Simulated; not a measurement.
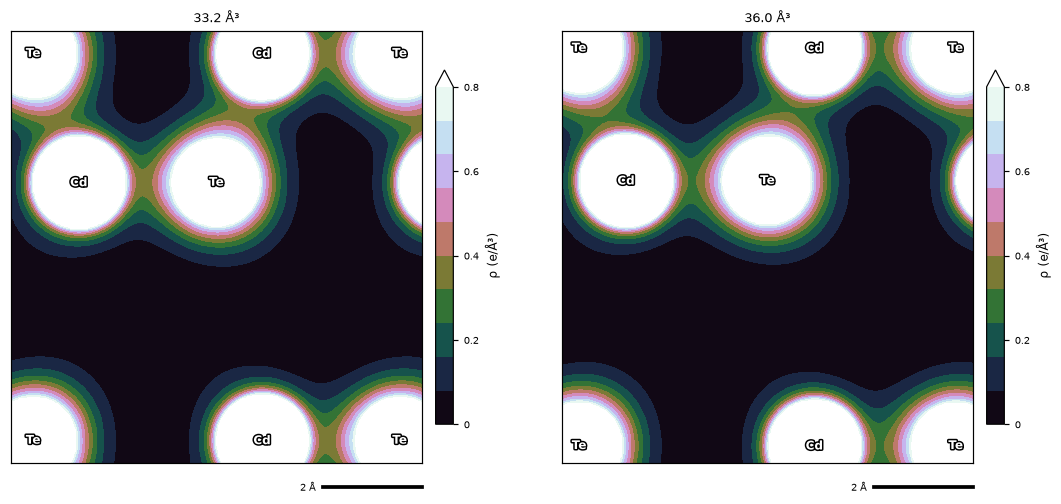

CdTe. The valence electron density of cells scaled evenly to different volumes (given per atom above each panel), on the (110) plane of each (indices in the axes of the cell below), at one length scale and on one colour scale.

A structure from a database of computed crystals, not necessarily the ambient phase.

These are results of Kohn-Sham DFT of a periodic cell, PBE, built-in PAW, not measurements.

In a PAW calculation such maps are meaningful between the atoms, not at the nuclei.

The largest cell:

```
CELL_PARAMETERS angstrom
4.66395 0.00000 0.00000
-2.33198 4.03910 0.00000
0.00000 0.00000 7.65278
ATOMIC_POSITIONS crystal
Te 0.66667 0.33333 0.87464
Te 0.33333 0.66667 0.37464
Cd 0.66667 0.33333 0.50036
Cd 0.33333 0.66667 0.00036
```

| volume (Å³/atom) | Cd–Te contact in the plane (Å) | ρ at its midpoint (e/Å³) | pressure (GPa) | gap on the mesh (eV) | 
| --- | --- | --- | --- | --- |
| 33.21 | 2.783 | 0.363 | 3.8 | 0.89 | 
| 33.92 | 2.802 | ? | ? | ? | 
| 36.04 | 2.860 | 0.326 | 0.2 | 0.63 | 

### What values belong in the row with question marks?

Over the known rows ln ρ falls by 1.40 per Å of Cd–Te distance (the line through the two), which gives 0.353 e/Å³ at 2.802 Å; the calculation gives 0.353 e/Å³. For the pressure, a straight line in volume between the neighbouring rows gives 2.9 GPa; the calculation gives 2.7. For the gap on the mesh, a straight line in volume between the neighbouring rows gives 0.82 eV; the calculation gives 0.82.

Time and hardware: 3 timed runs behind this (PBE single point; inputs of 4 atoms) took 8.7 to 9.6 s of wall time each, on 2 threads of Arm Neoverse V1. Launch command: `dft run input.yaml --threads 2 --pin off --max-ram 5120MiB --backend cpu --events-out ev --progress --plain --runs-dir out`. The hosts were shared with other jobs. The program was a development build.
